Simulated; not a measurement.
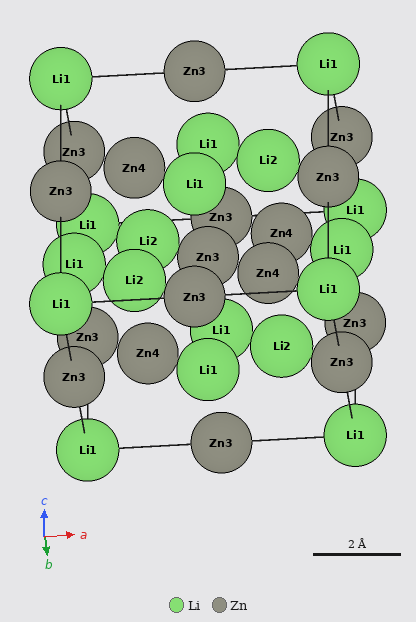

Fig. 1: The structure (spheres-only view of the cell 4 times as large as that of the calculation, set on its symmetry axes, seen at an oblique angle; atoms are numbered from 1 in the order of the input). An atom can appear more than once, as a periodic image.

# LiZn: a changed input and its effect

System: LiZn (Fd-3m, 4 atoms in the cell).
Method of the first run: DFT PBEsol, scalar-relativistic, plane waves, PAW, no spin polarisation.

The structure derives from an entry of the Crystallography Open Database. Text and figures count atoms from 1; the logs count them from 0 in places.

**Input file, the first run**
```yaml
crystal:
  lattice:
    - [0.0, 3.117, 3.117]
    - [3.117, 0.0, 3.117]
    - [3.117, 3.117, 0.0]
  atoms:
    - { symbol: Li, position: [0.0, 0.0, 0.0] }
    - { symbol: Li, position: [0.25, 0.25, 0.25] }
    - { symbol: Zn, position: [0.5, 0.5, 0.5] }
    - { symbol: Zn, position: [0.75, 0.75, 0.75] }
basis:
  ecutwfc: 420
kpoints:
  mp_grid: { grid: [12, 12, 12] }
hamiltonian:
  xc: pbesol
scf:
  occupations: { method: gaussian, width: 0.1 }
output:
  forces: true
  stress: true
  eigenvalues: true
  populations: true
```

Launched with:
```bash
dft run input.yaml --threads 1 --pin off --max-ram 2560MiB --backend cpu --events-out ev --progress --plain --runs-dir out
```

Hardware: 1 thread of Arm Neoverse V1, 24 GiB of memory available, shared host.

**Output, shortened to warnings, some set-up lines, iterations and results (the first run)**
```
Basis set: ecut = 420 eV, 1243 PW (Γ), exchange–correlation on 60×60×60 points (8 copies of the dense FFT grid, shifted against one another)
Symmetry: 48 space group operations
k-points: 72 of 1728
Initial density: superposition of atomic densities (neutral atoms: chi_scale 0, normalization atom), corrected by the library's trained network
[...]
SCF iter   1: F=—  HF=-6968.548885 eV  |F-HF|=—  |Δ(HF+E_count)|=         —  Δρ=2.13e-3  dr2=1.08e-3  ethr=1.77e-3  ⟨swp⟩=5.8  Hψ=6130  notcnv=0
SCF iter   2: F=—  HF=-6968.545635 eV  |F-HF|=—  |Δ(HF+E_count)|=   3.25e-3  Δρ=1.08e-3  dr2=3.06e-4  ethr=3.61e-6  ⟨swp⟩=2.1  Hψ=2919  notcnv=0
SCF iter   3: F=—  HF=-6968.545386 eV  |F-HF|=—  |Δ(HF+E_count)|=   2.49e-4  Δρ=1.70e-4  dr2=1.65e-5  ethr=1.02e-6  ⟨swp⟩=2.2  Hψ=2396  notcnv=0
SCF iter   4: F=—  HF=-6968.545382 eV  |F-HF|=—  |Δ(HF+E_count)|=   3.85e-6  Δρ=7.79e-5  dr2=3.92e-6  ethr=5.49e-8  ⟨swp⟩=2.0  Hψ=2255  notcnv=0
SCF iter   5: F=—  HF=-6968.545383 eV  |F-HF|=—  |Δ(HF+E_count)|=   1.19e-6  Δρ=1.17e-4  dr2=5.50e-6  ethr=1.31e-8  ⟨swp⟩=2.0  Hψ=2272  notcnv=0  defer=1
SCF iter   6: F=—  HF=-6968.545382 eV  |F-HF|=—  |Δ(HF+E_count)|=   1.82e-6  Δρ=4.82e-5  dr2=1.06e-6  ethr=1.31e-8  ⟨swp⟩=2.0  Hψ=2099  notcnv=0
SCF iter   7: F=—  HF=-6968.545382 eV  |F-HF|=—  |Δ(HF+E_count)|=   1.05e-7  Δρ=5.20e-5  dr2=8.89e-7  ethr=3.53e-9  ⟨swp⟩=2.0  Hψ=2273  notcnv=0
SCF iter   8: F=—  HF=-6968.545381 eV  |F-HF|=—  |Δ(HF+E_count)|=   1.51e-7  Δρ=3.01e-5  dr2=3.07e-7  ethr=2.96e-9  ⟨swp⟩=1.0  Hψ=1368  notcnv=0
SCF iter   9: F=-6968.545381 eV  HF=-6968.545381 eV  |F-HF|=4.07e-8  |Δ(HF+E_count)|=   7.45e-8  Δρ=1.06e-5  dr2=3.94e-8  ethr=3.33e-10  ⟨swp⟩=3.8  Hψ=5663  notcnv=0
SCF 1 converged in 9 iterations: F = -6968.545381 eV  dr2 = 3.94e-8
SCF converged after 9 iterations
Free energy (F): -6968.545381 eV
Harris-Foulkes:  -6968.545381 eV  (|F-HF|=4.07e-8)
Internal energy: -6968.537684 eV  (E = F + TS)
E sigma→0 (E₀):  -6968.541533 eV
Entropy (-TS):   -0.007697 eV (-1.924 meV/atom)
Fermi energy:    6.090566 eV
--- Per-component energies (eV) ---
  E_band       = -155.880143
  E_kinetic    = 305.617596
  E_local      = -3931.535202  (includes V_loc(G=0)·N_el)
  E_nonlocal   = 1155.171147
  E_hartree    = 1625.230879
  E_xc         = -293.225191
  E_vxc        = -133.216739  (∫ρ·V_xc dr)
  E_paw        = -3613.050351  (= ΣΔE_a)
  E_vpaw       = -802.393780  (= ΣTr[D̂ρ^β])
  E_aug_tail   = -0.000681  (compensation charges beyond the density's cutoff)
  E_ewald      = -2218.340591
  E_core_change = 1.594710  (= ΣΔE_core)
  E_smearing   = -0.007697  (= −TS)
  E_closure    = -0.000000  (closes the sum)
  Σ components = -6968.545381   (vs F -6968.545381, Δ=0.00e0)
--- Forces (eV/Å), atoms counted from 1 ---
  atom   1  Li    -0.00000000     0.00000000    -0.00000000
  atom   2  Li    -0.00000000     0.00000000     0.00000000
  atom   3  Zn    -0.00000000    -0.00000000     0.00000000
  atom   4  Zn     0.00000000     0.00000000    -0.00000000
  max |Σ_I F_I| component: 3.24e-17 eV/Å
--- Stress (GPa, compression-positive) ---
       -3.442420      -0.000000      -0.000000
       -0.000000      -3.442420       0.000000
       -0.000000       0.000000      -3.442420
  P = ⅓ Tr σ = -3.4424 GPa (-34.424 kbar)
--- Löwdin populations: 4 sites ---
  site symbol       q [e]
     0     Li      2.9339
     1     Li      2.9339
     2     Zn     11.4116
     3     Zn     11.4116
  spilling = 0.043631 (of n_electrons = 30.000000)
```

The second run used a changed input.

**The two runs side by side**

```tsv
quantity	the first run	the second run
outcome	converged	converged
free energy per atom (eV)	−1742.1363	−1742.1313
energy per atom, smearing taken to zero (eV)	−1742.1354	−1742.1294
gap on the mesh (eV)	0.00	0.00
pressure (GPa)	−3.44	−3.28
largest force (eV/Å)	0.000	0.000
SCF iterations	9	9
irreducible k-points	72	16
plane waves at Γ	1243	1243
wall time (shared host)	7.1 s	1.6 s
```

What was changed in the input?

The change (lines with − go, lines with + come):
```diff
-  mp_grid: { grid: [12, 12, 12] }
+  mp_grid: { grid: [6, 6, 6] }
-  populations: true
```

The free energy of the second run is 5.1 meV per atom higher, which measures how much it depends on this numerical setting. The pressure goes from −3.44 to −3.28 GPa. The number of SCF iterations is the same. The irreducible k-points go from 72 to 16.

**Output, shortened to warnings, some set-up lines, iterations and results (the second run)**
```
Basis set: ecut = 420 eV, 1243 PW (Γ), exchange–correlation on 60×60×60 points (8 copies of the dense FFT grid, shifted against one another)
Symmetry: 48 space group operations
k-points: 16 of 216
Initial density: superposition of atomic densities (neutral atoms: chi_scale 0, normalization atom), corrected by the library's trained network
[...]
SCF iter   1: F=—  HF=-6968.528531 eV  |F-HF|=—  |Δ(HF+E_count)|=         —  Δρ=2.14e-3  dr2=1.17e-3  ethr=1.77e-3  ⟨swp⟩=5.8  Hψ=1367  notcnv=0
SCF iter   2: F=—  HF=-6968.525359 eV  |F-HF|=—  |Δ(HF+E_count)|=   3.17e-3  Δρ=1.11e-3  dr2=3.52e-4  ethr=3.90e-6  ⟨swp⟩=2.0  Hψ=643  notcnv=0
SCF iter   3: F=—  HF=-6968.525102 eV  |F-HF|=—  |Δ(HF+E_count)|=   2.58e-4  Δρ=1.85e-4  dr2=2.81e-5  ethr=1.17e-6  ⟨swp⟩=2.1  Hψ=524  notcnv=0
SCF iter   4: F=—  HF=-6968.525097 eV  |F-HF|=—  |Δ(HF+E_count)|=   4.56e-6  Δρ=9.10e-5  dr2=7.24e-6  ethr=9.37e-8  ⟨swp⟩=3.0  Hψ=514  notcnv=0
SCF iter   5: F=—  HF=-6968.525098 eV  |F-HF|=—  |Δ(HF+E_count)|=   4.65e-7  Δρ=1.41e-4  dr2=7.96e-6  ethr=2.41e-8  ⟨swp⟩=2.0  Hψ=504  notcnv=0
SCF iter   6: F=—  HF=-6968.525095 eV  |F-HF|=—  |Δ(HF+E_count)|=   3.18e-6  Δρ=4.34e-5  dr2=8.92e-7  ethr=2.41e-8  ⟨swp⟩=2.0  Hψ=468  notcnv=0
SCF iter   7: F=—  HF=-6968.525095 eV  |F-HF|=—  |Δ(HF+E_count)|=   4.51e-8  Δρ=5.04e-5  dr2=8.72e-7  ethr=2.97e-9  ⟨swp⟩=2.0  Hψ=505  notcnv=0
SCF iter   8: F=—  HF=-6968.525094 eV  |F-HF|=—  |Δ(HF+E_count)|=   1.66e-7  Δρ=2.85e-5  dr2=2.84e-7  ethr=2.91e-9  ⟨swp⟩=1.2  Hψ=326  notcnv=0
SCF iter   9: F=-6968.525094 eV  HF=-6968.525094 eV  |F-HF|=3.35e-8  |Δ(HF+E_count)|=   7.47e-8  Δρ=9.42e-6  dr2=3.18e-8  ethr=3.33e-10  ⟨swp⟩=4.8  Hψ=1076  notcnv=0
SCF 1 converged in 9 iterations: F = -6968.525094 eV  dr2 = 3.18e-8
SCF converged after 9 iterations
Free energy (F): -6968.525094 eV
Harris-Foulkes:  -6968.525094 eV  (|F-HF|=3.35e-8)
Internal energy: -6968.509714 eV  (E = F + TS)
E sigma→0 (E₀):  -6968.517404 eV
Entropy (-TS):   -0.015380 eV (-3.845 meV/atom)
Fermi energy:    6.069730 eV
--- Per-component energies (eV) ---
  E_band       = -155.736531
  E_kinetic    = 305.656257
  E_local      = -3931.640454  (includes V_loc(G=0)·N_el)
  E_nonlocal   = 1155.158859
  E_hartree    = 1625.319235
  E_xc         = -293.239591
  E_vxc        = -133.233287  (∫ρ·V_xc dr)
  E_paw        = -3613.017458  (= ΣΔE_a)
  E_vpaw       = -802.329871  (= ΣTr[D̂ρ^β])
  E_aug_tail   = -0.000681  (compensation charges beyond the density's cutoff)
  E_ewald      = -2218.340591
  E_core_change = 1.594710  (= ΣΔE_core)
  E_smearing   = -0.015380  (= −TS)
  E_closure    = 0.000000  (closes the sum)
  Σ components = -6968.525094   (vs F -6968.525094, Δ=0.00e0)
--- Forces (eV/Å), atoms counted from 1 ---
  atom   1  Li    -0.00000000    -0.00000000    -0.00000000
  atom   2  Li     0.00000000     0.00000000     0.00000000
  atom   3  Zn    -0.00000000    -0.00000000     0.00000000
  atom   4  Zn    -0.00000000     0.00000000    -0.00000000
  max |Σ_I F_I| component: 6.94e-17 eV/Å
--- Stress (GPa, compression-positive) ---
       -3.282876       0.000000       0.000000
       -0.000000      -3.282876      -0.000000
       -0.000000       0.000000      -3.282876
  P = ⅓ Tr σ = -3.2829 GPa (-32.829 kbar)
```
